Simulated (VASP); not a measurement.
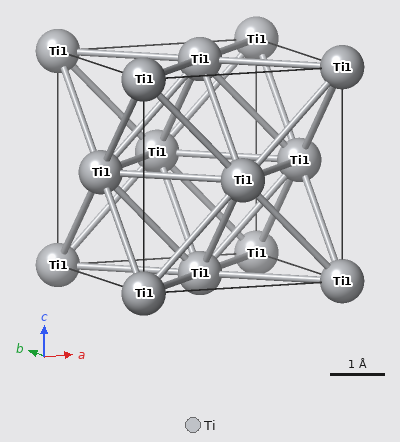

**Figure 1.** The structure as given in the input (ball-and-stick view of the cell 4 times as large as that of the calculation, set on its symmetry axes, seen slightly off an axis; atoms are numbered from 1 in the order of the input).

**Two runs on Ti**

System: Ti (Fm-3m, 1 atom in the cell).
Method of run A: Kohn-Sham DFT of a periodic cell, PBEsol, VASP PAW PBE potentials, recommended, no spin polarisation (VASP 6.6.1).

The structure derives from an entry of the Crystallography Open Database. 

### INCAR, run A
```
  ALGO = Normal
  EDIFF = 1E-7
  ENCUT = 520
  GGA = PS
  ISIF = 2
  ISMEAR = -1
  LASPH = T
  LCHARG = T
  LELF = T
  LREAL = F
  LVHAR = T
  LWAVE = F
  NBANDS = 12
  NELM = 80
  PREC = Accurate
  SIGMA = 0.05
```

### KPOINTS, run A
```
k-points
0
Gamma
  11 11 11
```

### POSCAR, run A
```
Ti
1.0
    0.0000000000      2.0300000000      2.0300000000
    2.0300000000      0.0000000000      2.0300000000
    2.0300000000      2.0300000000      0.0000000000
Ti
1
Direct
    0.0000000000      0.0000000000      0.0000000000
```

Command:
```bash
cat potpaw_PBE.64/Ti_sv/POTCAR > POTCAR
mpirun -np 1 vasp_std > vasp.out
```

Hardware: 1 thread of Intel Xeon @ 2.50GHz (Skylake/Cascade Lake), 128 GiB of memory available, shared host.

### OSZICAR and lines of OUTCAR (run A)
```
N       E                     dE             d eps       ncg     rms          rms(c)
DAV:   1     0.873867895162E+02    0.87387E+02   -0.65354E+03  1348   0.121E+03
DAV:   2    -0.476045838642E+01   -0.92147E+02   -0.89639E+02  1360   0.297E+02
DAV:   3    -0.925010377008E+01   -0.44896E+01   -0.44377E+01  1792   0.666E+01
DAV:   4    -0.938384781673E+01   -0.13374E+00   -0.13344E+00  1576   0.996E+00
DAV:   5    -0.938739520424E+01   -0.35474E-02   -0.35472E-02  1568   0.144E+00    0.904E+00
DAV:   6    -0.830192267455E+01    0.10855E+01   -0.21735E+00  1456   0.221E+01    0.233E+00
DAV:   7    -0.828343761941E+01    0.18485E-01   -0.11082E-01  1648   0.390E+00    0.132E+00
DAV:   8    -0.829317389057E+01   -0.97363E-02   -0.42130E-02  1404   0.272E+00    0.228E-01
DAV:   9    -0.829331294866E+01   -0.13906E-03   -0.52286E-03  1716   0.871E-01    0.895E-02
DAV:  10    -0.829336136052E+01   -0.48412E-04   -0.30062E-04  1428   0.212E-01    0.226E-02
DAV:  11    -0.829334579066E+01    0.15570E-04   -0.27132E-05  1584   0.646E-02    0.108E-02
DAV:  12    -0.829334483206E+01    0.95860E-06   -0.19603E-06  1480   0.193E-02    0.328E-03
DAV:  13    -0.829334511660E+01   -0.28454E-06   -0.66674E-07  1624   0.811E-03    0.160E-03
DAV:  14    -0.829334507391E+01    0.42687E-07   -0.44444E-08   932   0.239E-03
   1 F= -.82933451E+01 E0= -.82878175E+01  d E =-.110552E-01
[... from OUTCAR:]
  free energy    TOTEN  =        -8.29334507 eV
  energy without entropy =       -8.28228983  energy(sigma->0) =       -8.28781745
 E-fermi :   8.4963     XC(G=0): -11.8143     alpha+bet :-16.7901
  free  energy   TOTEN  =        -8.2933450739 eV
  energy  without entropy=       -8.2822898349  energy(sigma->0) =       -8.28781745
```

For run B the input was changed thus:
```diff
-    0.0000000000      2.0300000000      2.0300000000
-    2.0300000000      0.0000000000      2.0300000000
-    2.0300000000      2.0300000000      0.0000000000
+    0.0217680000      1.9986910000      2.0313150000
+    2.0064570000      0.0029940000      2.0500890000
+    2.0395050000      2.0505140000     -0.0300550000
-    0.0000000000      0.0000000000      0.0000000000
+   -0.0156700000      0.0038100000      0.0066290000
```

How does run B compare with run A?

With the same functional and potentials, run B lies 5.4 meV per atom higher. The number of SCF iterations is the same. The irreducible k-points go from 56 to 666. The plane waves at Γ go from 463.0 to 467.0. On the same kind of shared host run B took about 8.3 times as long.

### OSZICAR and lines of OUTCAR (run B)
```
N       E                     dE             d eps       ncg     rms          rms(c)
DAV:   1     0.851997210757E+02    0.85200E+02   -0.64443E+03 16016   0.122E+03
DAV:   2    -0.508015271800E+01   -0.90280E+02   -0.87798E+02 16196   0.297E+02
DAV:   3    -0.927380007067E+01   -0.41936E+01   -0.41455E+01 22188   0.649E+01
DAV:   4    -0.937390010008E+01   -0.10010E+00   -0.99976E-01 17976   0.866E+00
DAV:   5    -0.937660372855E+01   -0.27036E-02   -0.27035E-02 19236   0.122E+00    0.903E+00
DAV:   6    -0.829660858269E+01    0.10800E+01   -0.21788E+00 17668   0.221E+01    0.233E+00
DAV:   7    -0.827819837664E+01    0.18410E-01   -0.11686E-01 19460   0.395E+00    0.132E+00
DAV:   8    -0.828776003651E+01   -0.95617E-02   -0.42180E-02 16400   0.268E+00    0.209E-01
DAV:   9    -0.828792950185E+01   -0.16947E-03   -0.47538E-03 20560   0.819E-01    0.889E-02
DAV:  10    -0.828799142393E+01   -0.61922E-04   -0.29876E-04 16632   0.205E-01    0.215E-02
DAV:  11    -0.828797414570E+01    0.17278E-04   -0.27266E-05 19500   0.627E-02    0.940E-03
DAV:  12    -0.828797358531E+01    0.56039E-06   -0.15108E-06 17396   0.165E-02    0.248E-03
DAV:  13    -0.828797389891E+01   -0.31359E-06   -0.54826E-07 19256   0.670E-03    0.176E-03
DAV:  14    -0.828797385154E+01    0.47364E-07   -0.50127E-08 10900   0.277E-03
   1 F= -.82879739E+01 E0= -.82820144E+01  d E =-.119190E-01
[... from OUTCAR:]
  free energy    TOTEN  =        -8.28797385 eV
  energy without entropy =       -8.27605485  energy(sigma->0) =       -8.28201435
 E-fermi :   8.4905     XC(G=0): -11.8142     alpha+bet :-16.7901
  free  energy   TOTEN  =        -8.2879738515 eV
  energy  without entropy=       -8.2760548536  energy(sigma->0) =       -8.28201435
```

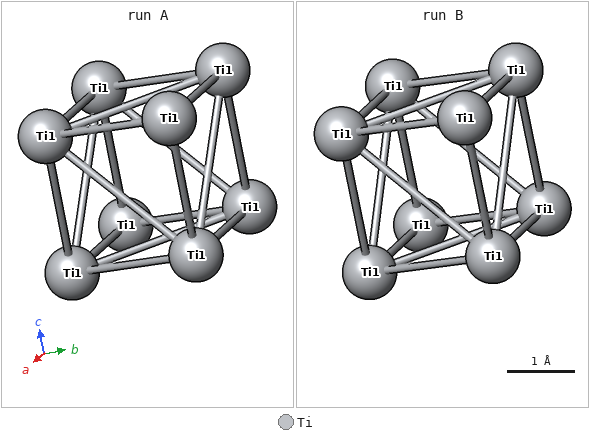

**Figure 2.** The two input geometries at one scale (ball-and-stick view of the cell of the calculation, seen slightly off an axis). No atom moves by more than 0.005 Å relative to the cell. The drawn cell changes at constant volume: a 2.871 → 2.850 Å (−0.7 %), b 2.871 → 2.869 Å (−0.1 %), c 2.871 → 2.892 Å (+0.7 %), α 60.0° → 60.9°, β 60.0° → 60.3°, γ 60.0° → 59.0°. Among the contacts that change: Ti1–Ti1 2.871 → 2.815 Å.

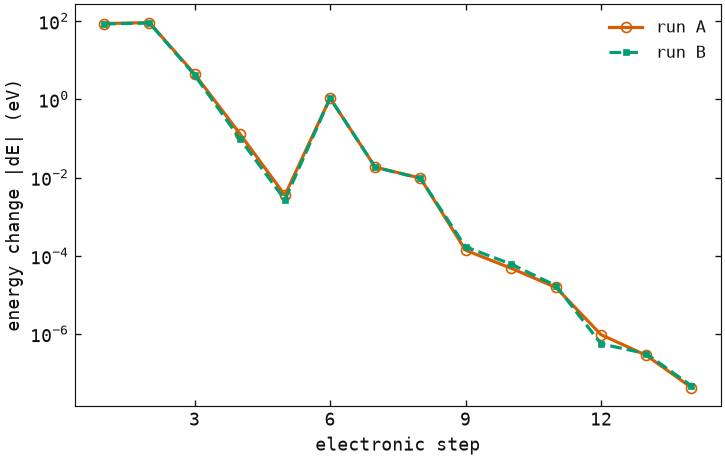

**Figure 3.** Convergence of the two runs: energy change |dE| against the electronic step. Run A takes 14 steps in all, and run B takes 14.

### The two runs side by side

| quantity | run A | run B |
| --- | --- | --- |
| outcome | converged | converged |
| free energy per atom (eV) | −8.2933 | −8.2880 |
| energy per atom, smearing taken to zero (eV) | −8.2878 | −8.2820 |
| gap on the mesh (eV) | 0.00 | 0.00 |
| pressure (GPa) | −0.83 | −0.71 |
| largest force (eV/Å) | 0.000 | 0.000 |
| SCF iterations | 14 | 14 |
| irreducible k-points | 56 | 666 |
| plane waves at Γ | 463 | 467 |

Run times: of two timed runs behind this (PBEsol single point), the shorter took 11 s of wall time and the longer 92 s, on one MPI rank of Intel Xeon Platinum 8259CL (Skylake/Cascade Lake). The machines were shared, so the times are rough.
